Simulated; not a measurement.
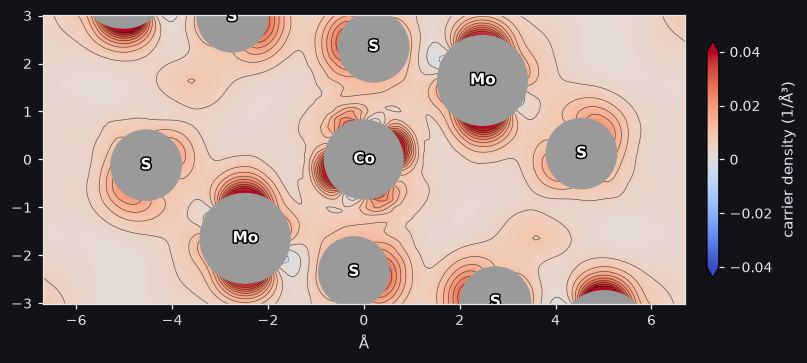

CoMo2S4. Where the hole sits when 0.5 electron is taken from the 7-atom cell of the calculation (uniform compensating background, atoms fixed); the change of density for each carrier, counted positive where the carrier is: a map on the (010) plane of the conventional cell, with grey discs over the atomic cores. Cores are masked to 0.8 Å (Co), 1.0 Å (Mo) and 0.7 Å (S).

Space group C2/m; not relaxed (largest force 0.5 eV/Å); spin-polarised.

Computed with an electronic-structure code, DFT PBE, scalar-relativistic, plane waves, PAW.

Core electrons are frozen (PAW), so the fields are smoothed inside the atomic spheres.

```
Co Mo S
1.0
    12.69616    0.00000    0.00000
     0.00000    3.27700    0.00000
    -2.53850    0.00000    5.32265
Co Mo S
2 4 8
Direct
  0.00000 0.00000 0.00000
  0.50000 0.50000 0.00000
  0.25690 0.00000 0.30950
  0.75690 0.50000 0.30950
  0.24310 0.50000 0.69050
  0.74310 0.00000 0.69050
  0.36220 0.00000 0.02280
  0.86220 0.50000 0.02280
  0.13780 0.50000 0.97720
  0.63780 0.00000 0.97720
  0.10450 0.00000 0.44110
  0.60450 0.50000 0.44110
  0.39550 0.50000 0.55890
  0.89550 0.00000 0.55890
```

Question: Where does the doped charge go?

Answer: Summed over atomic cells sized by the Bader volumes, the hole divides as S about 60 %, Mo about 25 % and Co about 15 %; these cells fill 10 % (Co), 25 % (Mo) and 65 % (S) of the volume, so no element is strongly preferred. Over the whole cell, outside the cores, it is densest at the edge of the masked core of Co. The counter-flow of charge adds up to under 0.1 e for each carrier. These are shares of the net change, screening included; the states that take the carrier can be more concentrated. This is very heavy doping, far beyond the dilute limit. The cell's moment goes from 1.61 to 1.88 μB.

Of two timed runs behind this (inputs of 7 atoms), the shorter took 2.8 min of wall time and the longer 3.1 min, on 2 threads of Arm Neoverse N1. Launch command: `dft run input.yaml --threads 2 --pin off --max-ram 4096MiB --backend cpu --events-out ev --progress --plain --runs-dir out`. The hosts were shared with other jobs. The program was a development build.
